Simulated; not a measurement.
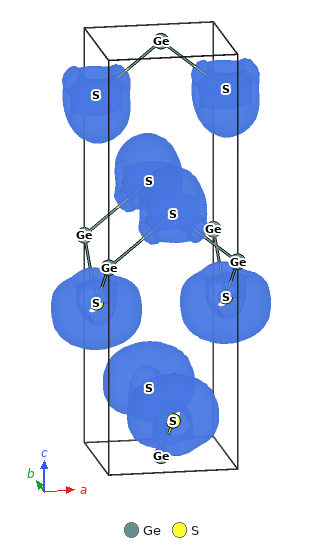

Figure. GeS2. Isosurface of the electron localisation function at 0.8 (blue), seen slightly off an axis. Only the valence region is drawn (cores and ρ < 0.01 e/Å³ removed). Sticks mark near contacts.

Space group P4₂/nmc; a structure from a database of computed crystals, not necessarily the ambient phase; not relaxed (largest force 0.3 eV/Å); computed pressure about 3 GPa in this cell.

Level of theory: Kohn-Sham DFT of a periodic cell, PBE, built-in PAW.

In a PAW calculation such maps are meaningful between the atoms, not at the nuclei.

Describe the localisation domains.

The ELF exceeds this value in four regions wrapped around S (the valence shell of each), counted in one cell of 6 atoms. Regions shared between cells count once. Along the contacts the grid gives the following. Ge–S (2.24 Å): the ELF peaks at about 0.85 in the valence shell of S, 0.9 Å from its nucleus, and is about 0.75 at the midpoint.

Does the calculation make it a metal, or give it a gap?

It is gapped, with a Kohn–Sham gap of 1.1 eV on the k-point mesh (the band edges may lie off the mesh, which would make the gap smaller).

The PBE single point behind this (6 atoms in its input) needed 5.1 s of wall time on 2 threads of Arm Neoverse V1, with a peak memory of 0.43 GiB. Launch command: `dft run input.yaml --threads 2 --pin off --max-ram 5120MiB --backend cpu --events-out ev --progress --plain --runs-dir out`. The host was shared, so the time is rough. The program was a development build.
